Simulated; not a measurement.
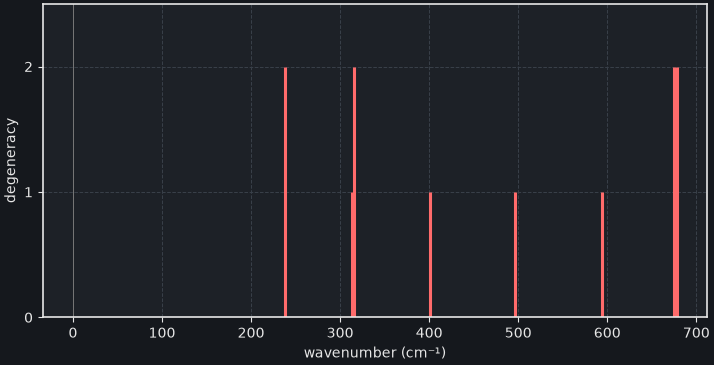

The plot gives the computed zone-centre optical phonon frequencies (the three acoustic modes are left out) for MgAl₂C₂, space group P-3m1 (No. 164).

The given structure:
```
Mg Al C
1.0
     3.32940    0.00000    0.00000
    -1.66470    2.88335    0.00000
     0.00000    0.00000    5.65038
Mg Al C
1 2 2
Cartesian
  0.0000 0.0000 0.0000
  0.0000 1.9222 1.9727
  1.6647 0.9611 3.6776
  0.0000 1.9222 4.1387
  1.6647 0.9611 1.5117
```

Calculation: harmonic phonon frequencies at the zone centre with atoms at rest in the given cell, without the long-range term of polar modes, the three translations left out, imaginary frequencies are negative; plane waves with PAW datasets, Γ-centred k mesh. Level: LDA, no spin polarisation.

| setting | value |
| --- | --- |
| wave cutoff | 420 eV |
| k mesh | 12×12×6 |
| occupations | fixed |
| volume relative to the relaxed cell | 0.98 |
| phonon method | linear response |

This calculation gives: highest mode 677.9 cm⁻¹ and lowest optical mode 238.3 cm⁻¹.

Now the cell is compressed by 3.0 % in volume, to 10.52 Å³/atom, with its shape relaxed. How do these quantities change?

The highest mode rises from 677.9 to 700.9 cm⁻¹ (+3.4 %) and the lowest optical mode rises from 238.3 to 259.0 cm⁻¹ (+8.7 %). The shift of the highest mode amounts to a Grüneisen parameter of 1.09.

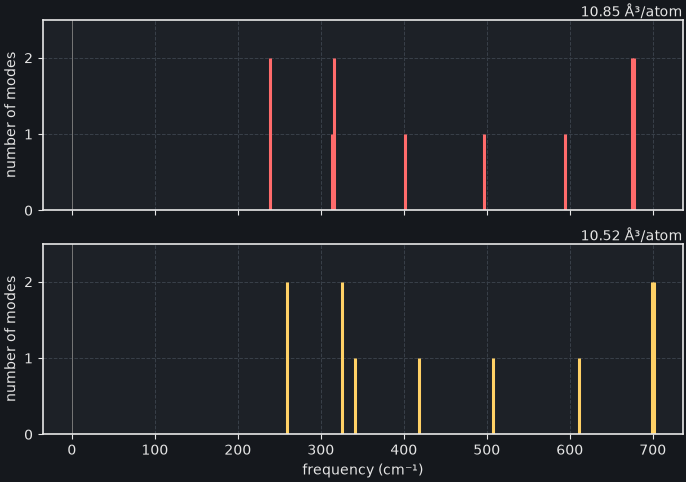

The two results together.

Time and hardware: two timed runs behind this (LDA phonon) took 4.2 min of wall time each, on one thread of Arm Neoverse V2. Launch command: `dft run input.yaml --threads 1 --pin off --max-ram 3072MiB --backend cpu --events-out ev --progress --plain --runs-dir out`. The hosts were shared, so the times are rough. The program was a development build.
